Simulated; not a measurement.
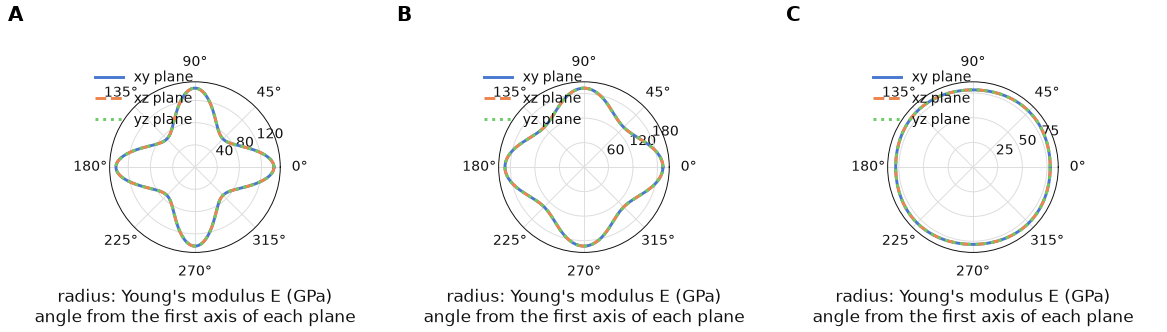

Each panel shows the Young's modulus as a function of direction in the xy, xz and yz planes for one of these solids: CdF₂, Fm-3m (No. 225), 13.0 Å³/atom; Li₂O, Fm-3m (No. 225), 8.4 Å³/atom; Li₂S, Fm-3m (No. 225), 15.3 Å³/atom.

Computed with an electronic-structure code: plane-wave DFT, no spin polarisation; elastic constants in Voigt order on the axes of the given cell. Level: PBE.

> Which panel belongs to which solid?

A is CdF₂ (E along x, y, z: 142, 142, 142 GPa); B is Li₂O (E along x, y, z: 193, 193, 193 GPa); C is Li₂S (E along x, y, z: 78.2, 78.2, 78.2 GPa).

For CdF₂, limits of the calculation: cell stressed by over 3 GPa.

Timing: 3 timed runs behind this (PBE elastic-constant) took 3.2 to 15 s of wall time each, on 2 threads of Intel Xeon Platinum 8259CL (Skylake/Cascade Lake) or Intel Xeon Platinum 8488C (Sapphire Rapids). Shared hosts; development build.
